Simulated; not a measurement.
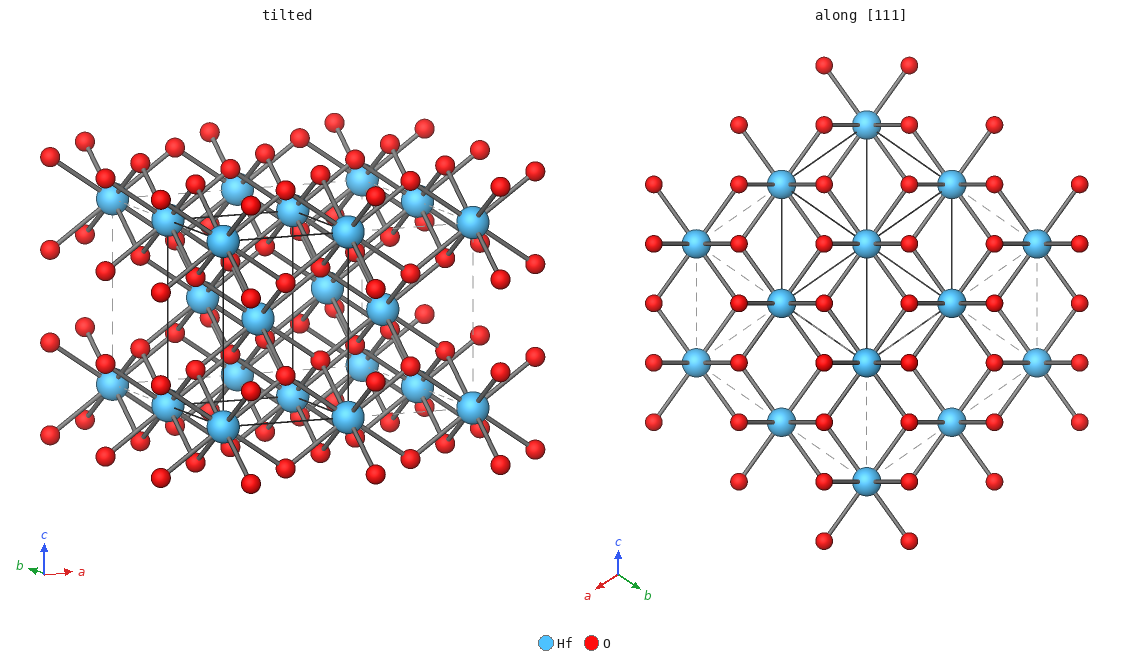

This ball-and-stick model is shown slightly off an axis and along [111]. One conventional unit cell is drawn solid; the view covers 2×2×1 cells. Some atoms of the next cells are drawn as well.

Summary of the structure:

- The stoichiometry is HfO₂.
- The symmetry is that of I4/mmm (No. 139), on a body-centred tetragonal lattice.
- The cell holds 6 atoms (2 Hf, 4 O), Z = 2.
- About every Hf there are eight O in a cubic arrangement. The neighbours of O are four Hf in a tetrahedral arrangement. Not all metal-metal contacts are counted.
- The bonds build a three-dimensional framework.

The starting point was a structure as deposited in the Crystallography Open Database. The cell was then strained or its atoms displaced on purpose. The program was used for an electronic-structure calculation on it.

The r2SCAN single point behind this (3 atoms in its input) took 6.1 s of wall time on one thread of Arm Neoverse V1, with a peak memory of 0.42 GiB. The host was shared with other jobs. The program was a development build.
